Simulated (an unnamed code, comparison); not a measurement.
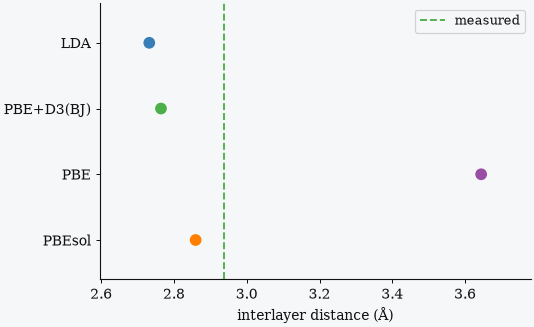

**Figure.** Van der Waals gap: distance between the outer atomic planes of neighbouring layers by several levels of theory beside the measured value for TiSe₂ (1T high-temperature phase), space group P-3m1 (No. 164).

The measurement: synchrotron single-crystal XRD; pristine single crystal.

Settings: LDA: 420 eV, k mesh 15×15×8, own relaxed cell; PBE+D3(BJ): 420 eV, k mesh 15×15×8, own relaxed cell; PBE: 420 eV, k mesh 15×15×8, own relaxed cell; PBEsol: 420 eV, k mesh 15×15×8, own relaxed cell.

The measured value is 2.93678 ± 0.00016 Å. Nearest: PBEsol. From nearest to farthest: PBEsol 2.859 (−2.6 %); PBE+D3(BJ) 2.764 (−5.9 %); LDA 2.732 (−7.0 %); PBE 3.644 (+24 %) (values in Å). The measurement lies within the span of the levels; PBE lacks the dispersion attraction, which the corrected levels supply.

Computed with the unnamed code: density functional and related methods for the ideal system with static nuclei, beside a published experiment.

measurement temperature 215 K.

Note: about the measurement: perpendicular spacing between Se planes across the gap (c and z give this), not the Se-Se atomic distance; about the measurement and the calculation: same perpendicular spacing between facing Se planes, measured at 215 K against static nuclei; runs made as convergence tests (coarser mesh, lower cutoff, thinner slab) are left out here.

Notes kept with the whole set of runs made for this paper; some concern runs or levels that aren't shown here:
- Warning in the output of PBE+D3(BJ), cutoff lowered to 240 eV probe on 6×6×4, PBE+D3(BJ), cutoff lowered to 240 eV relax on 15×15×8, PBE+D3(BJ), cutoff lowered to 240 eV tightm on 15×15×8: Warning: basis.ecutwfc = 240 eV is below the records' recommended 420 eV, and the density's cutoff is lower with it unless basis.ecutrho_ratio is high enough to keep the records' density cutoff: compare with a run at a higher cutoff
- The levels marked 'coarse k mesh' or 'cutoff lowered' are unconverged on purpose, to show what the saving costs.
- The runs used are flagged as follows: the cutoff lies below the one recommended for the datasets (PBE+D3(BJ), cutoff lowered to 240 eV probe on 6×6×4, PBE+D3(BJ), cutoff lowered to 240 eV relax on 15×15×8, PBE+D3(BJ), cutoff lowered to 240 eV tightm on 15×15×8).
- The levels differ in their occupations: smearing of 0.15 eV for PBE+D3(BJ), coarse k mesh, PBE+D3(BJ), cutoff lowered to 240 eV; smearing of 0.1 eV for LDA, PBE+D3(BJ), PBE, PBEsol.

Wall time of the runs with 3 atoms in the input, where recorded: PBE+D3(BJ) single point (3 runs), 0.77 to 1.2 s each on 1 to 2 threads; LDA cell relaxation, 40 s on 2 threads; PBEsol cell relaxation, 43 s on 2 threads; PBE+D3(BJ) cell relaxation (5 runs), 7.7 s to 2.8 min each on 1 to 2 threads; PBE cell relaxation, 1.8 min on 2 threads. They ran on Arm Neoverse V2 or Intel Xeon 6975P-C (Granite Rapids). Launch command of the longest: `dft run input.yaml --threads 1 --pin off --max-ram 2560MiB --backend cpu --events-out ev --progress --plain --runs-dir out`. The times give a sense of scale, and aren't a controlled comparison. The hosts were shared, and the unnamed code was a development build.
